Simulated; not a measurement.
Crystal: RbCl, the input geometry of an electronic-structure calculation (not necessarily at equilibrium).

```
Rb Cl
1.0
     3.93597    0.00000    0.00000
     0.00000    3.93597    0.00000
     0.00000    0.00000    3.93597
Rb Cl
1 1
Cartesian
  0.0000 0.0000 0.0000
  1.9680 1.9680 1.9680
```

Q: What does its first Brillouin zone look like, and which path through it is standard?

A: It has a simple cubic lattice (cP; extended symbol cP2). The zone is a cube: 6 faces (6 with 4 edges), 12 edges, 8 vertices. Path: Γ–X–M–Γ–R–X | R–M.

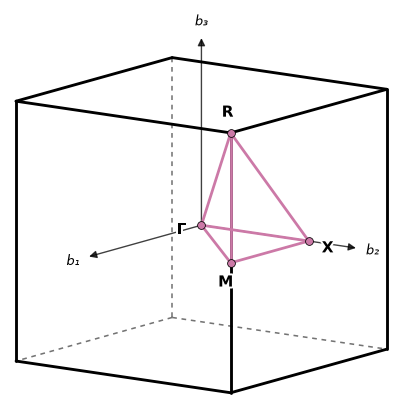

Labels and path follow the convention of Hinuma et al. (2017), as computed by seekpath; the arrows show the directions of the reciprocal primitive vectors b₁, b₂, b₃, in which coordinates are given; lengths include the factor 2π.

```json
{"point": "Γ", "k₁": "0", "k₂": "0", "k₃": "0", "length of k (1/Å)": "0.000"}
{"point": "R", "k₁": "1/2", "k₂": "1/2", "k₃": "1/2", "length of k (1/Å)": "1.382"}
{"point": "M", "k₁": "1/2", "k₂": "1/2", "k₃": "0", "length of k (1/Å)": "1.129"}
{"point": "X", "k₁": "0", "k₂": "1/2", "k₃": "0", "length of k (1/Å)": "0.798"}
```

Time and hardware: the calculation behind this (2 atoms in its input) took 12 s (wall time) on one thread of Arm Neoverse V2. The command was `dft run input.yaml --threads 1 --pin off --max-ram 2048MiB --backend cpu --events-out ev --progress --plain --runs-dir out`. The host was shared, so the time is rough. The program was a development build.
